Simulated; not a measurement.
**Cu2Se: single-point calculation**

The run: single-point calculation of Cu2Se (3 atoms in the cell). Method and program: DFT, LDA, all-electron LAPW.

The structure derives from an entry of the Crystallography Open Database. The run did not end well.

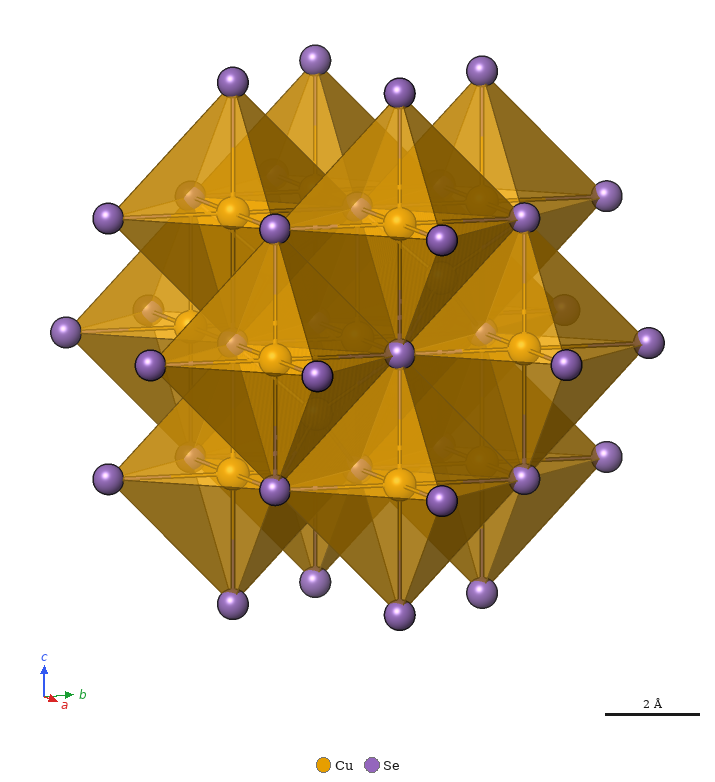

Figure 1. The structure as given in the input (polyhedral view of the cell 4 times as large as that of the calculation, set on its symmetry axes, seen slightly off an axis; polyhedra are completed across the faces of the cell). An atom can appear more than once, as a periodic image.

Outcome

- outcome: stopped at the time limit
- space group (tolerance 0.01 Å): F-43m (216)
- hardware: 1 thread of Intel Xeon (Granite Rapids), 32 GiB of memory available, shared host
- wall time: 2.7 min
- peak memory: 2.5 GiB

Diagnosis

Settings chosen away from the usual ones: scf.occupations.width = null, scf.occupations.method = "tetrahedron", crystal.symmetry = {"detect": false}. The run was cut off by its time limit, so the output is incomplete. The program warns: forces and stress from tetrahedron occupations may miss the slope of the energy; cancelled by the caller after 6 completed SCF iterations.

Input file
```yaml
crystal:
  lattice:
    - [0.0, 2.819229003, 2.819229003]
    - [2.819229003, 0.0, 2.819229003]
    - [2.819229003, 2.819229003, 0.0]
  atoms:
    - { symbol: Cu, position: [0.25, 0.25, 0.25] }
    - { symbol: Cu, position: [0.5, 0.5, 0.5] }
    - { symbol: Se, position: [0.0, 0.0, 0.0] }
  symmetry: { detect: false }
kpoints:
  mp_grid: { grid: [11, 11, 11] }
  band_path:
    path:
      - [0.0, 0.0, 0.0]
      - [-0.5, -0.5, 0.0]
      - [-0.375, -0.375, 0.25]
      - [-0.375, 0.0, 0.375]
      - [0.0, 0.0, 0.0]
      - [0.0, 0.0, 0.5]
      - [-0.5, -0.25, 0.25]
      - [-0.5, -0.5, 0.0]
    npoints: 6
scf:
  occupations: { method: tetrahedron }
hamiltonian:
  xc: lda
  pseudopotentials: { kind: all_electron, lapw: { basis_error: 0.001 } }
output:
  forces: true
  stress: true
  eigenvalues: true
  populations: true
```

Command:
```bash
dft run input.yaml --threads 1 --pin off --max-ram 3072MiB --backend cpu --events-out ev --progress --plain --runs-dir out
```

Output
```
Warning: output.forces, output.stress, relax.cell or npt_langevin: where a Kohn–Sham band that disperses or a degenerate level is filled in part under the method tetrahedron, the forces or the stress that this run publishes need not agree with its energy (scf.occupations.method in the input reference, under Limitations); prefer a smearing scheme for the forces or the stress
Cu: projections on atomic orbitals take those of the free atom 1s2 2s2 2p6 3s2 3p6 3d10 4s1, of charge +0.00 (hamiltonian.pseudopotentials.projection_atoms)
Se: projections on atomic orbitals take those of the free atom 1s2 2s2 2p6 3s2 3p6 3d10 4s2 4p4, of charge +0.00 (hamiltonian.pseudopotentials.projection_atoms)
LAPW: plane waves up to 9.280 Å⁻¹, error target 1.0e-3 eV per atom; small_component_spin mean_spin; Cu in spheres of 1.221 Å, 19 of its electrons in bands, Dirac shells []; Se in spheres of 1.221 Å, 24 of its electrons in bands, Dirac shells [] (how accurate: hamiltonian.pseudopotentials.lapw.basis_error, Limitations)
Engine: dft, x86_64-unknown-linux-gnu
Pseudopotentials: kind: all_electron
Pseudopotential: Cu, LAPW, valence charge 19, lapw/all_electron/scalar/gaussian/Cu, Koelling and Harmon's equation, gaussian nucleus
Pseudopotential: Se, LAPW, valence charge 24, lapw/all_electron/scalar/gaussian/Se, Koelling and Harmon's equation, gaussian nucleus
Functional definition: SPW92
  exchange = slater_x
  correlation = pw_c
davidson cushion auto → on  (no smearing: the cushion is to keep the highest requested band from converging to the state above it; pin scf.eigensolver.cushion to override)
Crystal: 3 atoms, lattice volume = 44.815 Å³
Basis set: ecut = 328.1030021747252 eV, 609 PW (Γ), exchange–correlation at level 2
Bands: 38, of which v1, the nominal top of the filled ones, is band 31 counted from 1 (30 counted from 0)
Symmetry: 1 space group operations
k-points: 666 of 1331 (time reversal used)
Non-local potential: Cu, projectors of the file, none
Non-local potential: Se, projectors of the file, none
Initial density: superposition of atomic densities (chi_scale 0.1, normalization cell, long waves kept (reshape's long-wave potential 0.00 eV rms))
Initial wavefunctions: plane waves of lowest kinetic energy (no species holds an atomic orbital)
Functional: x = slater, c = lda
iter 1 solved again at ethr=1.43e-3 eV; its pass at ethr=1.00e-1 eV (dr2=8.88e-1 eV) is discarded
SCF iter   1: F=—  HF=-155970.982114 eV  |F-HF|=—  |Δ(HF+E_count)|=         —  Δρ=4.23e-2  dr2=8.90e-1  ethr=1.43e-3  ⟨swp⟩=2.0  Hψ=164233  notcnv=0
preconditioner: auto → Kerker (q_TF=auto, 2.880 Å⁻¹)  [metal: no gap  n_scr=14 (ndim 8)  ℏωp=29.4 eV  f_vac=0.063]
SCF iter   2: F=—  HF=-155972.870860 eV  |F-HF|=—  |Δ(HF+E_count)|=    1.89e0  Δρ=2.85e-2  dr2=5.65e-1  ethr=1.43e-3  ⟨swp⟩=3.0  Hψ=89488  notcnv=0
SCF iter   3: F=—  HF=-155970.002834 eV  |F-HF|=—  |Δ(HF+E_count)|=    2.87e0  Δρ=1.28e-2  dr2=1.27e-1  ethr=9.12e-4  ⟨swp⟩=2.8  Hψ=77848  notcnv=0
SCF iter   4: F=—  HF=-155969.725774 eV  |F-HF|=—  |Δ(HF+E_count)|=   2.77e-1  Δρ=1.03e-2  dr2=5.39e-2  ethr=2.06e-4  ⟨swp⟩=3.0  Hψ=83477  notcnv=0
SCF iter   5: F=—  HF=-155969.688425 eV  |F-HF|=—  |Δ(HF+E_count)|=         —  Δρ=7.15e-3  dr2=3.14e-2  ethr=8.69e-5  ⟨swp⟩=2.0  Hψ=76590  notcnv=0
the basis was enlarged: its passes take 140.3 KiB over the memory plan, 1 of 1 planned eigensolver slots
SCF iter   6: F=—  HF=-155969.667911 eV  |F-HF|=—  |Δ(HF+E_count)|=   2.05e-2  Δρ=2.29e-3  dr2=3.76e-3  ethr=5.06e-5  ⟨swp⟩=2.0  Hψ=76590  notcnv=0
```

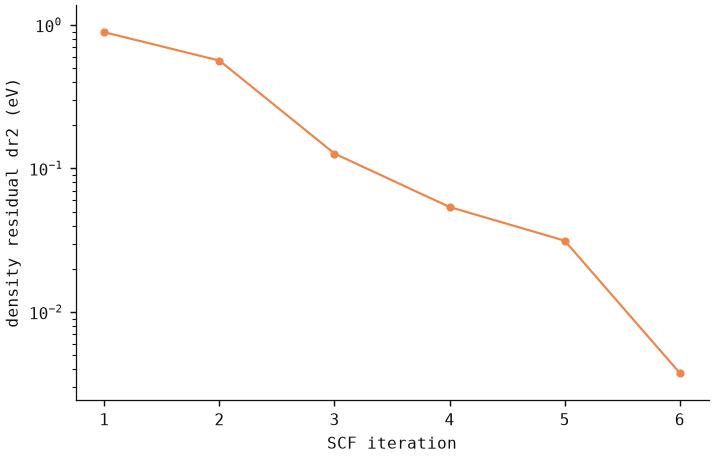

Figure 2. Convergence of the self-consistent field: density residual dr2 against the SCF iteration. The run ended after 6 iterations.

```
Error: SIGTERM received: cancelled by the caller after 6 completed SCF iterations
```
